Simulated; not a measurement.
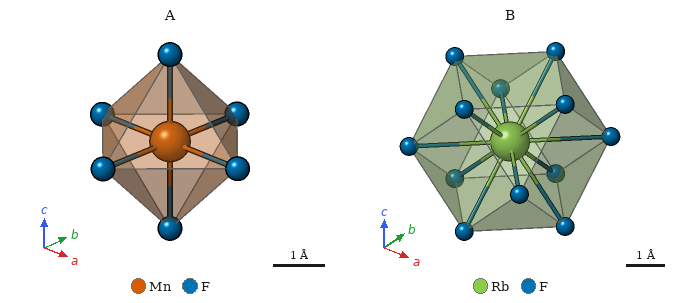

Coordination polyhedra in RbMnF₃ (Pm-3m). Continuous shape measures are computed against ideal polyhedra (0 is ideal; above about 3 the distortion is strong). Source: the geometry relaxed at a target pressure of 50 GPa with DFT PBE, scalar-relativistic, plane waves, PAW.

Name each polyhedron.

A. MnF6: an essentially ideal octahedron (coordination number 6, S = 0.00; next best trigonal prism, S = 16.7); mean bond 1.89 Å.
B. RbF12: an essentially ideal cuboctahedron (coordination number 12, S = 0.00; next best icosahedron, S = 5.3); mean bond 2.68 Å.

The run behind this (5 atoms in its input) needed 2 min on one thread of Intel Xeon Platinum 8259CL (Skylake/Cascade Lake), with a peak memory of 0.48 GiB. The host was shared, and the program was a development build.
